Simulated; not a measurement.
# HfO2 (Pca2_1): a series of runs

Runs on HfO2. Level: r2SCAN. Tasks: single point, equation of state.

All numbers are computed with an electronic-structure code; they aren't measurements. Logs are shortened: lines on timing, memory, paths and dates and some standing lists are left out, and cuts for length are marked.

## (1) The crystal as given

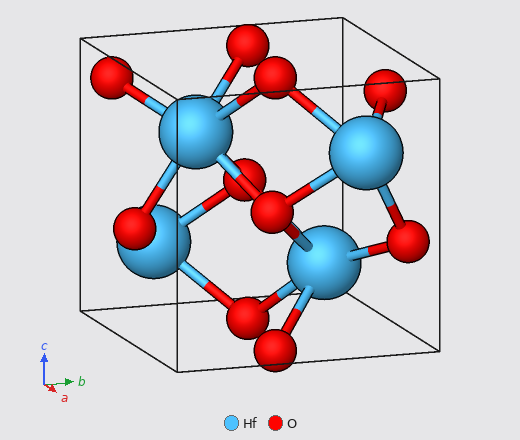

The structure, seen slightly off an axis (hafnium blue, oxygen red).

Measurements of this composition are mostly on another form, of space group No. 14.

## (2) Single point, r2SCAN, 10.30 Å³/atom (volume scaled by 0.94)

Input file input.yaml:

```yaml
crystal:
  lattice:
    - [5.1129138024, 0.0, 0.0]
    - [0.0, 4.9025969881, 0.0]
    - [0.0, 0.0, 4.9299483645]
  atoms:
    - { symbol: Hf, position: [0.966994, 0.73252082, 0.74144035] }
    - { symbol: Hf, position: [0.533006, 0.73252082, 0.24144035] }
    - { symbol: Hf, position: [0.466994, 0.26747918, 0.74144035] }
    - { symbol: Hf, position: [0.033006, 0.26747918, 0.24144035] }
    - { symbol: O, position: [0.63212745, 0.9286454, 0.87926726] }
    - { symbol: O, position: [0.86787255, 0.9286454, 0.37926726] }
    - { symbol: O, position: [0.23394852, 0.53988305, 0.49229239] }
    - { symbol: O, position: [0.26605148, 0.53988305, 0.99229239] }
    - { symbol: O, position: [0.76605148, 0.46011695, 0.99229239] }
    - { symbol: O, position: [0.73394852, 0.46011695, 0.49229239] }
    - { symbol: O, position: [0.13212745, 0.0713546, 0.87926726] }
    - { symbol: O, position: [0.36787255, 0.0713546, 0.37926726] }
hamiltonian:
  xc: r2scan
  pseudopotentials: { kind: paw }
kpoints:
  mp_grid: { grid: [5, 6, 5] }
scf:
  occupations: { method: fermi_dirac, width: 0.05 }
output:
  forces: true
  stress: true
  eigenvalues: true
```

Potentials or basis: built-in PAW.

Started as:

```
dft run input.yaml --threads 2 --pin off --max-ram 5120MiB --backend cpu --events-out ev --progress --plain --runs-dir out
```

Standard output:

```text
Warning: RAYON_NUM_THREADS=2 ignored (pool sized by the plan → 2); use --threads N
Engine: dft, aarch64-unknown-linux-gnu
Pseudopotentials: kind: paw
Pseudopotential: Hf, paw, valence charge 26, recommended cutoff 500 eV (meta_gga), Hf.paw
Pseudopotential: O, paw, valence charge 6, recommended cutoff 500 eV (meta_gga), O.paw
Functional definition: r2SCAN
  parameter k0 = 0.174
  parameter k1 = 0.065
  parameter a1 = 4.9479
  exchange = r2scan_x(k0 = k0, k1 = k1, a1 = a1)
  correlation = r2scan_c
Crystal: 12 atoms, lattice volume = 123.577 Å³
Basis set: ecut = 500 eV, 3131 PW (Γ), exchange–correlation on 160×144×144 points (64 copies of the dense FFT grid, shifted against one another)
Bands: 92, of which v1, the nominal top of the filled ones, is band 76 counted from 1 (75 counted from 0)
Symmetry: 4 space group operations
Space group: Pca21 (ITA 29), of the structure as read, at distance tolerance 5.0e-5 Å
k-points: 36 of 150 (time reversal used)
Non-local potential: Hf, projectors of the file, l = 0: 3, l = 1: 2, l = 2: 2, l = 3: 3
Non-local potential: O, projectors of the file, l = 0: 2, l = 1: 2, l = 2: 1
PAW form: soft (Blöchl's): semilocal exchange-correlation on the pseudo side does not see the compensation charge
PAW frozen core: Hf, regenerated for the run's functional (the file was generated under x = pbe(κ = 0.804, μ = 0.2195149727645171), c = pbe(β = 0.06672455060314922))
PAW frozen core: O, regenerated for the run's functional (the file was generated under x = pbe(κ = 0.804, μ = 0.2195149727645171), c = pbe(β = 0.06672455060314922))
PAW one-centre angular grid: Hf, 974 points (default); XC on 160 Gauss nodes
PAW one-centre angular grid: O, 302 points (default); XC on 160 Gauss nodes
Initial density: superposition of atomic densities (neutral atoms: chi_scale 0, normalization atom), corrected by the library's trained network
Initial wavefunctions: pseudopotential atomic-orbital guess
Functional: x = r2scan, c = r2scan; τ floored in thin density (d = 2e-4 eV/Å³)
SCF iter   1: F=—  HF=-67504.553542 eV  |F-HF|=—  |Δ(HF+E_count)|=         —  Δρ=1.15e-2  dr2=1.26e-1  dr2_τ=9.39e-1  ethr=1.77e-3  ⟨swp⟩=6.0  Hψ=10541  notcnv=0  defer=86
preconditioner: auto → Resta (q_TF=auto, 2.824 Å⁻¹)  ε∞=5.2  [insulator: Δε(μ)=5.367 eV  Ē_g=19.620 eV  σ=0.050 eV  W_gap=1.00  n_scr=40 (ndim 8)  ℏωp=40.1 eV  f_vac=0.030  D(μ)=0.00/eV (n_scr^D=0)  ε∞_Penn≈5.2]
SCF iter   2: F=—  HF=-67504.812589 eV  |F-HF|=—  |Δ(HF+E_count)|=   2.59e-1  Δρ=6.30e-3  dr2=3.82e-2  dr2_τ=5.18e-3  ethr=8.30e-5  ⟨swp⟩=2.0  Hψ=6788  notcnv=0  defer=341
SCF iter   3: F=—  HF=-67504.807804 eV  |F-HF|=—  |Δ(HF+E_count)|=   4.79e-3  Δρ=3.86e-3  dr2=7.82e-3  dr2_τ=1.86e-3  ethr=2.51e-5  ⟨swp⟩=2.0  Hψ=5013  notcnv=0  defer=197
automatic band count: iteration 3 solves 88 bands in place of 92: the levels show a gap, and the empty bands left out lie too high to hold charge; the band table lists the bands solved (type scf.n_extra_bands for more)
SCF iter   4: F=—  HF=-67504.807650 eV  |F-HF|=—  |Δ(HF+E_count)|=   1.54e-4  Δρ=1.11e-3  dr2=7.68e-4  dr2_τ=1.55e-4  ethr=5.15e-6  ⟨swp⟩=2.0  Hψ=3979  notcnv=0  defer=197
SCF iter   5: F=—  HF=-67504.807748 eV  |F-HF|=—  |Δ(HF+E_count)|=   9.83e-5  Δρ=2.11e-4  dr2=3.30e-5  dr2_τ=6.78e-6  ethr=5.06e-7  ⟨swp⟩=2.1  Hψ=5030  notcnv=0  defer=197
SCF iter   6: F=—  HF=-67504.807739 eV  |F-HF|=—  |Δ(HF+E_count)|=   8.45e-6  Δρ=8.43e-5  dr2=6.12e-6  dr2_τ=1.19e-6  ethr=2.17e-8  ⟨swp⟩=2.0  Hψ=5260  notcnv=0  defer=197
SCF iter   7: F=—  HF=-67504.807742 eV  |F-HF|=—  |Δ(HF+E_count)|=   2.12e-6  Δρ=2.15e-5  dr2=4.52e-7  dr2_τ=5.13e-8  ethr=4.03e-9  ⟨swp⟩=2.0  Hψ=5206  notcnv=0  defer=197
SCF iter   8: F=-67504.807742 eV  HF=-67504.807742 eV  |F-HF|=2.76e-8  |Δ(HF+E_count)|=   9.38e-8  Δρ=6.17e-6  dr2=4.76e-8  dr2_τ=4.99e-9  ethr=6.58e-11  ⟨swp⟩=9.9  Hψ=13822  notcnv=0
SCF 1 converged in 8 iterations: F = -67504.807742 eV  dr2 = 4.76e-8
SCF converged after 8 iterations
Free energy (F): -67504.807742 eV
Harris-Foulkes:  -67504.807742 eV  (|F-HF|=2.76e-8)
Internal energy: -67504.807742 eV  (E = F + TS)
E sigma→0 (E₀):  -67504.807742 eV
Fermi energy:    18.652050 eV
--- Per-component energies (eV) ---
  E_band       = 273.437142
  E_kinetic    = 3131.703615
  E_local      = -22658.095719  (includes V_loc(G=0)·N_el)
  E_nonlocal   = -4603.569416
  E_hartree    = 10472.058598
  E_xc         = -1732.720206
  E_vxc        = -2033.092692  (∫ρ·V_xc dr)
  E_paw        = -29095.711560  (= ΣΔE_a)
  E_vpaw       = 5381.703741  (= ΣTr[D̂ρ^β])
  E_aug_tail   = 0.008439  (compensation charges beyond the density's cutoff)
  E_vtau       = 110.647741  (kinetic-family band-sum trace: ∫τ·v_τ [+ j·A + Jᵃ·Aᵃ] dr)
  E_ewald      = -23019.512052
  E_core_change = 1.030560  (= ΣΔE_core)
  E_smearing   = -0.000000  (= −TS)
  E_closure    = -0.000000  (closes the sum)
  Σ components = -67504.807742   (vs F -67504.807742, Δ=0.00e0)
--- Forces (eV/Å), atoms counted from 1 ---
  atom   1  Hf     0.19131748    -0.21376035     0.17751352
  atom   2  Hf    -0.19131748    -0.21376035     0.17751352
  atom   3  Hf     0.19131748     0.21376035     0.17751352
  atom   4  Hf    -0.19131748     0.21376035     0.17751352
  atom   5  O     -0.06907160    -0.12834278    -0.05553058
  atom   6  O      0.06907160    -0.12834278    -0.05553058
  atom   7  O      0.15473972     0.24429454    -0.12204575
  atom   8  O     -0.15473972     0.24429454    -0.12204575
  atom   9  O     -0.15473972    -0.24429454    -0.12204575
  atom  10  O      0.15473972    -0.24429454    -0.12204575
  atom  11  O     -0.06907160     0.12834278    -0.05553058
  atom  12  O      0.06907160     0.12834278    -0.05553058
  max |Σ_I F_I| component: 2.51e-4 eV/Å
--- Stress (GPa, compression-positive) ---
       23.665524      -0.000000      -0.000000
       -0.000000      24.566499       0.000000
       -0.000000       0.000000      22.848468
  P = ⅓ Tr σ = 23.6935 GPa (236.935 kbar)
--- Band table (eV; the first three rows and the last of 36) ---
  k-point 0: bands = ["-45.4592", "-45.4279", "-45.4277", "-45.4250", "-14.1165", "-14.0965", "-14.0850", "-13.6991", "-13.6268", "-13.6023", "-13.5899", "-13.5672", "-13.5558", "-13.4196", "-13.3987", "-13.3964", "-3.5050", "-1.9777", "-1.7783", "-1.7551", "-1.0388", "-0.9997", "-0.9433", "-0.7378", "6.1986", "6.2154", "6.2181", "6.2237", "6.2312", "6.2359", "6.2400", "6.2400", "6.2429", "6.2501", "6.2508", "6.2544", "6.2560", "6.2642", "6.2644", "6.2653", "6.2657", "6.2727", "6.2732", "6.2795", "6.2873", "6.2936", "6.2980", "6.2985", "6.3149", "6.3310", "6.3365", "6.4057", "10.0727", "10.2103", "10.3556", "10.9790", "11.1930", "11.2111", "12.7400", "12.8107", "12.8320", "12.8802", "13.3524", "13.6012", "13.8770", "13.9498", "14.0765", "14.3576", "14.5408", "14.7423", "14.9404", "15.1033", "15.3739", "15.9239", "16.0539", "16.0567", "21.8720", "22.1460", "22.2593", "22.7431", "22.8686", "23.0385", "23.0634", "23.4523", "23.4883", "24.0038", "24.6297", "24.6328"]
  k-point 1: bands = ["-45.4559", "-45.4283", "-45.4278", "-45.4277", "-14.0632", "-14.0569", "-14.0537", "-13.7515", "-13.6347", "-13.6165", "-13.6097", "-13.5700", "-13.5251", "-13.4528", "-13.4348", "-13.4138", "-3.2979", "-1.9508", "-1.7913", "-1.7611", "-1.1831", "-0.9890", "-0.9469", "-0.8121", "6.1971", "6.2114", "6.2200", "6.2227", "6.2274", "6.2357", "6.2392", "6.2423", "6.2443", "6.2489", "6.2525", "6.2534", "6.2554", "6.2577", "6.2650", "6.2662", "6.2689", "6.2771", "6.2778", "6.2848", "6.2888", "6.2923", "6.2949", "6.2956", "6.3110", "6.3330", "6.3339", "6.3924", "10.2389", "10.2903", "10.5756", "11.0612", "11.2988", "11.6421", "12.3792", "12.4385", "12.7621", "12.9198", "13.0780", "13.6968", "13.7189", "13.8497", "13.9921", "14.5605", "14.5858", "14.7851", "14.9908", "15.0260", "15.1307", "15.8557", "15.9515", "15.9764", "21.7155", "22.1387", "22.1716", "22.6882", "22.8700", "23.0707", "23.1376", "23.2805", "24.0703", "24.2674", "24.6892", "24.7672"]
  k-point 2: bands = ["-45.4474", "-45.4368", "-45.4278", "-45.4277", "-13.9784", "-13.9468", "-13.9325", "-13.8660", "-13.7370", "-13.6751", "-13.5950", "-13.5918", "-13.5020", "-13.4844", "-13.4712", "-13.4494", "-2.7567", "-2.1068", "-1.8890", "-1.8291", "-1.2131", "-1.0046", "-0.9701", "-0.9561", "6.1966", "6.2015", "6.2220", "6.2250", "6.2266", "6.2272", "6.2327", "6.2369", "6.2517", "6.2529", "6.2545", "6.2585", "6.2591", "6.2640", "6.2680", "6.2686", "6.2732", "6.2737", "6.2772", "6.2774", "6.2891", "6.2899", "6.2962", "6.2971", "6.3171", "6.3270", "6.3373", "6.3597", "10.3730", "10.7067", "11.1588", "11.3987", "11.7371", "11.8854", "11.9121", "11.9815", "12.2475", "12.9806", "13.0035", "13.2351", "13.6600", "13.8949", "14.0554", "14.0693", "14.0710", "14.5616", "15.0924", "15.1434", "15.6026", "15.8048", "15.8180", "15.8366", "21.5016", "21.7084", "22.1973", "22.3906", "23.1518", "23.1978", "23.2169", "23.3250", "24.6492", "24.6960", "24.7296", "24.7953"]
  k-point 35: bands = ["-45.4384", "-45.4359", "-45.4331", "-45.4322", "-14.0893", "-14.0781", "-14.0489", "-14.0378", "-13.5561", "-13.5374", "-13.5112", "-13.5009", "-13.4733", "-13.4727", "-13.4569", "-13.4434", "-2.3961", "-2.2695", "-2.1791", "-2.1643", "-1.0077", "-0.9527", "-0.9280", "-0.8582", "6.2134", "6.2158", "6.2191", "6.2199", "6.2284", "6.2294", "6.2329", "6.2352", "6.2424", "6.2469", "6.2500", "6.2533", "6.2634", "6.2636", "6.2693", "6.2707", "6.2760", "6.2793", "6.2801", "6.2828", "6.2908", "6.2946", "6.2948", "6.2969", "6.3113", "6.3141", "6.3165", "6.3221", "11.1217", "11.3435", "11.4445", "11.5488", "11.6906", "11.7352", "11.8323", "12.0829", "12.7959", "12.9036", "13.1673", "13.2270", "13.7115", "13.7426", "13.8654", "14.1130", "14.4147", "14.4986", "14.5474", "14.7444", "14.9777", "15.2030", "15.2857", "15.4441", "21.3375", "21.5309", "21.6487", "21.9168", "22.7137", "22.8345", "23.1197", "23.2403", "23.9673", "24.3098", "24.3206", "24.6801"]
```

It took 47 s on 2 threads of Arm Neoverse V1, shared host; peak memory 0.8 GiB.

Results:

```yaml
Free_energy: -67504.8077 eV
Pressure: 23.7 GPa
Largest_force: 0.337 eV/Å
Band_gap_on_the_k_mesh: 5.23 eV, indirect (least direct gap 5.43 eV)
```

Caveat: odd divisions of the mesh miss points on the zone boundary, where band edges often lie, so the gap on the mesh can be too wide; spin-orbit coupling is left out, which moves the levels of the heavy elements.

## (3) Single point, r2SCAN, 10.52 Å³/atom (volume scaled by 0.96)

Edit input.yaml of step 2 so:

```diff
@@ -2,5 +2,5 @@
   lattice:
-    - [5.1129138024, 0.0, 0.0]
-    - [0.0, 4.9025969881, 0.0]
-    - [0.0, 0.0, 4.9299483645]
+    - [5.148921424, 0.0, 0.0]
+    - [0.0, 4.9371234566, 0.0]
+    - [0.0, 0.0, 4.9646674546]
   atoms:
```

Potentials or basis: built-in PAW.

Started as:

```
dft run input.yaml --threads 2 --pin off --max-ram 5120MiB --backend cpu --events-out ev --progress --plain --runs-dir out
```

Wall time 52 s (2 threads of Arm Neoverse V1, shared host); peak memory 0.84 GiB.

It converged, with:

| Property | Result |
| --- | --- |
| Free energy | -67505.1360 eV |
| Pressure | 16.4 GPa |
| Largest force | 0.237 eV/Å |
| Band gap on the k mesh | 5.15 eV, indirect (least direct gap 5.35 eV) |

Caveat: odd divisions of the mesh miss points on the zone boundary, where band edges often lie, so the gap on the mesh can be too wide; spin-orbit coupling is left out, which moves the levels of the heavy elements.

## (4) Single point, r2SCAN, 10.74 Å³/atom (volume scaled by 0.98)

Edit input.yaml of step 3 so:

```diff
@@ -2,5 +2,5 @@
   lattice:
-    - [5.148921424, 0.0, 0.0]
-    - [0.0, 4.9371234566, 0.0]
-    - [0.0, 0.0, 4.9646674546]
+    - [5.1844323491, 0.0, 0.0]
+    - [0.0, 4.9711736599, 0.0]
+    - [0.0, 0.0, 4.9989076225]
   atoms:
```

Started as:

```
dft run input.yaml --threads 2 --pin off --max-ram 5120MiB --backend cpu --events-out ev --progress --plain --runs-dir out
```

Wall time 53 s (2 threads of Arm Neoverse V1, shared host); peak memory 0.85 GiB.

The run converged. Its results:

- Free energy: -67505.3512 eV
- Pressure: 9.9 GPa
- Largest force: 0.146 eV/Å
- Band gap on the k mesh: 5.08 eV, indirect (least direct gap 5.28 eV)

Caveat: odd divisions of the mesh miss points on the zone boundary, where band edges often lie, so the gap on the mesh can be too wide; spin-orbit coupling is left out, which moves the levels of the heavy elements.

## (5) Single point, r2SCAN, 10.96 Å³/atom

Edit input.yaml of step 4 so:

```diff
@@ -2,5 +2,5 @@
   lattice:
-    - [5.1844323491, 0.0, 0.0]
-    - [0.0, 4.9711736599, 0.0]
-    - [0.0, 0.0, 4.9989076225]
+    - [5.21946336, 0.0, 0.0]
+    - [0.0, 5.00476369, 0.0]
+    - [0.0, 0.0, 5.03268505]
   atoms:
```

Started as:

```
dft run input.yaml --threads 2 --pin off --max-ram 5120MiB --backend cpu --events-out ev --progress --plain --runs-dir out
```

Wall time 53 s (2 threads of Arm Neoverse V1, shared host); peak memory 0.86 GiB.

Results (log left out):

| Quantity | Value |
| --- | --- |
| Free energy | -67505.4642 eV |
| Pressure | 4.0 GPa |
| Largest force | 0.066 eV/Å |
| Band gap on the k mesh | 5.00 eV, indirect (least direct gap 5.21 eV) |

Caveat: odd divisions of the mesh miss points on the zone boundary, where band edges often lie, so the gap on the mesh can be too wide; spin-orbit coupling is left out, which moves the levels of the heavy elements.

## (6) Single point, r2SCAN, 11.17 Å³/atom (volume scaled by 1.02)

Edit input.yaml of step 5 so:

```diff
@@ -2,5 +2,5 @@
   lattice:
-    - [5.21946336, 0.0, 0.0]
-    - [0.0, 5.00476369, 0.0]
-    - [0.0, 0.0, 5.03268505]
+    - [5.2540303499, 0.0, 0.0]
+    - [0.0, 5.0379087863, 0.0]
+    - [0.0, 0.0, 5.0660150614]
   atoms:
@@ -29 +29,5 @@
   eigenvalues: true
+  write_density: true
+  write_potential: true
+  elf: true
+  volumetric_format: npy
```

Potentials or basis: built-in PAW.

Started as:

```
dft run input.yaml --threads 2 --pin off --max-ram 5120MiB --backend cpu --events-out ev --progress --plain --runs-dir out
```

Wall time 75 s (2 threads of Arm Neoverse V1, shared host); peak memory 0.86 GiB.

Results (log left out):

| Property | Result |
| --- | --- |
| Free energy | -67505.4851 eV |
| Pressure | -1.4 GPa |
| Largest force | 0.048 eV/Å |
| Band gap on the k mesh | 4.93 eV, indirect (least direct gap 5.14 eV) |

Caveat: odd divisions of the mesh miss points on the zone boundary, where band edges often lie, so the gap on the mesh can be too wide; spin-orbit coupling is left out, which moves the levels of the heavy elements.

## (7) Single point, r2SCAN, 11.39 Å³/atom (volume scaled by 1.04)

Edit input.yaml of step 6 so:

```diff
@@ -2,5 +2,5 @@
   lattice:
-    - [5.2540303499, 0.0, 0.0]
-    - [0.0, 5.0379087863, 0.0]
-    - [0.0, 0.0, 5.0660150614]
+    - [5.2881483861, 0.0, 0.0]
+    - [0.0, 5.0706233964, 0.0]
+    - [0.0, 0.0, 5.0989121849]
   atoms:
```

Started as:

```
dft run input.yaml --threads 2 --pin off --max-ram 5120MiB --backend cpu --events-out ev --progress --plain --runs-dir out
```

Wall time 76 s (2 threads of Arm Neoverse V1, shared host); peak memory 0.87 GiB.

It converged, with:

```
Free energy            : -67505.4227 eV
Pressure               : -6.2 GPa
Largest force          : 0.110 eV/Å
Band gap on the k mesh : 4.86 eV, indirect (least direct gap 5.06 eV)
```

Caveat: odd divisions of the mesh miss points on the zone boundary, where band edges often lie, so the gap on the mesh can be too wide; spin-orbit coupling is left out, which moves the levels of the heavy elements.

## (8) Single point, r2SCAN, 11.61 Å³/atom (volume scaled by 1.06)

Edit input.yaml of step 7 so:

```diff
@@ -2,5 +2,5 @@
   lattice:
-    - [5.2881483861, 0.0, 0.0]
-    - [0.0, 5.0706233964, 0.0]
-    - [0.0, 0.0, 5.0989121849]
+    - [5.321831768, 0.0, 0.0]
+    - [0.0, 5.1029212315, 0.0]
+    - [0.0, 0.0, 5.1313902082]
   atoms:
@@ -29,5 +29 @@
   eigenvalues: true
-  write_density: true
-  write_potential: true
-  elf: true
-  volumetric_format: npy
```

Started as:

```
dft run input.yaml --threads 2 --pin off --max-ram 5120MiB --backend cpu --events-out ev --progress --plain --runs-dir out
```

Wall time 57 s (2 threads of Arm Neoverse V1, shared host); peak memory 0.88 GiB.

Results (log left out):

```
Free energy            : -67505.2851 eV
Pressure               : -10.5 GPa
Largest force          : 0.177 eV/Å
Band gap on the k mesh : 4.78 eV, indirect (least direct gap 4.99 eV)
```

Caveat: odd divisions of the mesh miss points on the zone boundary, where band edges often lie, so the gap on the mesh can be too wide; spin-orbit coupling is left out, which moves the levels of the heavy elements.

## (9) Equation of state, r2SCAN

Potentials or basis: built-in PAW.

No new run: the results of the series are fitted here.

What came out:

- Equilibrium volume: 11.12 Å³/atom
- Bulk modulus at fixed shape and positions: 264 GPa
- Pressure derivative of the bulk modulus: 4.2

Energy against volume, from the lowest point:
```csv
volume (Å³/atom),energy (meV/atom)
10.298,56.45
10.517,29.09
10.736,11.16
10.955,1.74
11.175,0.00
11.394,5.20
11.613,16.67
```

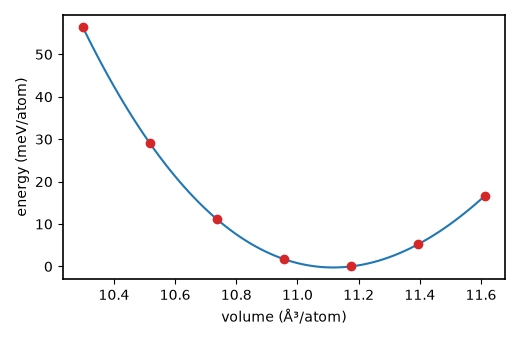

E(V) and its fit.

Caveat: the cell was scaled at fixed shape and fractional positions, which overstates the stiffness of a crystal with free parameters, most of all of layers and chains; the PAW data sets were made with another functional, which shifts forces and pressure a little. Spin-orbit coupling is left out, which matters for the levels of Hf.
